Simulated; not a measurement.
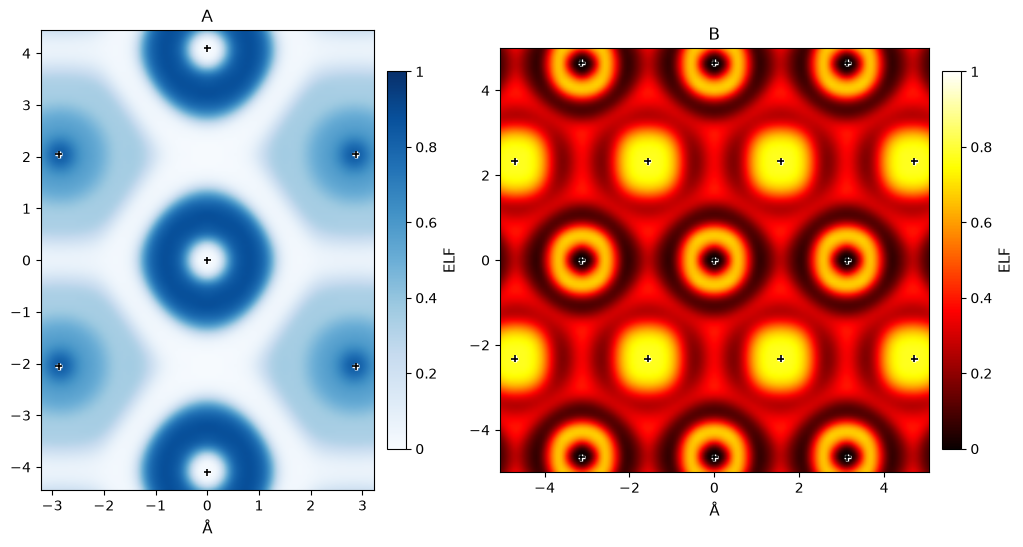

The ELF of 2 systems, each on a plane through atoms (crosses mark nuclei in the plane).

The calculation used DFT r2SCAN, scalar-relativistic, plane waves, PAW.

System 1: TiRh, the (011̄) plane of the conventional cell. Space group P4/mmm; changed on purpose from its base cell (strain +0.050 along x and y, +0.025 along z, atoms carried along); computed pressure about −21 GPa in this cell; computed without spin polarisation.

```
CELL_PARAMETERS angstrom
3.13740 0.00000 0.00000
0.00000 3.13740 0.00000
0.00000 0.00000 3.43375
ATOMIC_POSITIONS crystal
Ti 0.50000 0.50000 0.50000
Rh 0.00000 0.00000 0.00000
```

System 2: RbAu, the (010) plane of the conventional cell. Space group Cmmm; changed on purpose from its base cell (strain +0.0187 x Voigt [0, 0, 0, 0, 0, 1], atoms carried along).

```xyz
4
Lattice="4.0597 -4.0597 0.0000 4.1363 4.1363 0.0000 0.0000 0.0000 4.0980" Properties=species:S:1:pos:R:3 pbc="T T T"
Rb    2.0298   -2.0298    2.0490
Rb    2.0682    2.0682    2.0490
Au    0.0000    0.0000    0.0000
Au    4.0980    0.0383    0.0000
```

> Match each panel to its system.

Panel A is system 2, RbAu: the plane holds Rb and Au. Rb–Au (3.53 Å): the ELF is about 0.05 at the midpoint: no localised pair shows between them. Panel B is system 1, TiRh: the plane holds Ti and Rh. Ti–Rh (2.81 Å): the ELF is about 0.30 at the midpoint; no localised pair shows between them.

Time and hardware: of two timed runs behind this (r2SCAN single point; inputs of 2 atoms), the shorter needed 21 s of wall time and the longer 34 s, on one thread of Arm Neoverse V1. Launch command: `dft run input.yaml --threads 1 --pin off --max-ram 2560MiB --backend cpu --events-out ev --progress --plain --runs-dir out`. The hosts were shared, so the times are rough. The program was a development build.
